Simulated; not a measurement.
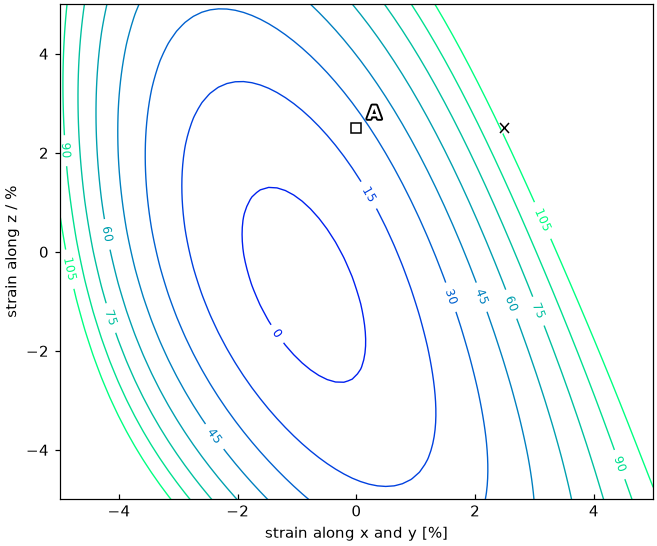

Pt (P6_3/mmc, No. 194; 2 atoms in the cell). The cell is strained homogeneously, by one strain along x and y and another along z, with fractional coordinates fixed (x along [1 0 0], z along [0 0 1] of the conventional cell). The first coordinate is: strain along x and y; the second: strain along z. The grid has 5 × 5 points. At 1 point there is no value. Energies: meV/atom, counted from the lowest grid point. The reference cell is the one listed in the database, not relaxed at this level. Theory: DFT r2SCAN, scalar-relativistic, plane waves, PAW. Settings: cutoff 500 eV, k-mesh 18×18×10 in the order of the run's cell vectors, gaussian smearing 0.15 eV, no spin polarisation.

Drawn: contour lines labelled in meV/atom (none above 105), crosses at grid points without a value, the point A. Between grid points the surface is interpolated.

Question: Which way does the force act at A, and how strong is it?

Answer: A, at strain along x and y = 0.0 %, strain along z = 2.5 %, is not a stationary point. The computed force is 21 meV/atom for each 1 % towards smaller values of strain along x and y and 12 meV/atom for each 1 % towards smaller values of strain along z.
